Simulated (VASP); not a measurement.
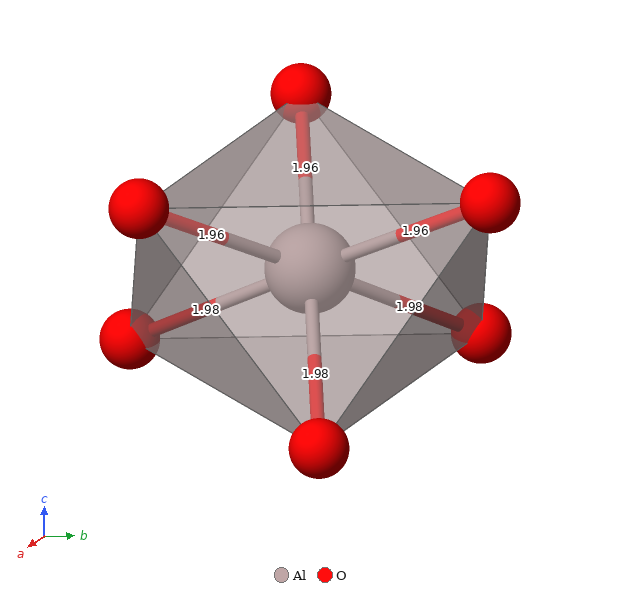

The AlO6 unit about Al2 (3a) in Al2O3. Source: a cell listed in the Materials Project, as set up for an electronic-structure calculation.

Al2O3, space group R3m:H (No. 160), a = 3.002 Å, b = 3.002 Å, c = 17.300 Å, α = 90.00°, β = 90.00°, γ = 120.00°

```
site  Wyckoff       x       y       z
 Al1       3a  0.0000  0.0000  0.3067
 Al2       3a  0.6667  0.3333  0.1404
  O1       3a  0.0000  0.0000  0.1935
  O2       3a  0.3333  0.6667  0.0845
  O3       3a  0.6667  0.3333  0.3052
```

Give the distortion indices.

It is closest to the octahedron.

```
                                 measure      value
                        mean bond length    1.973 Å
     bond-length distortion index (Baur)      0.006
   effective coordination number (Hoppe)       5.99
    shape measure against the octahedron       1.37
shape measure against the trigonal prism      16.76
     centre off the ligands' centroid by     0.02 Å
                       polyhedral volume    9.81 Å³
                    quadratic elongation      1.029
                     bond-angle variance  90.2 deg²
```

The PBE single point behind this (5 atoms in its input) took 8 min of wall time on one MPI rank of Intel Xeon Platinum 8175M (Skylake/Cascade Lake). Command: `mpirun -np 1 vasp_std > vasp.out`. The host was shared with other jobs, which can slow a run.
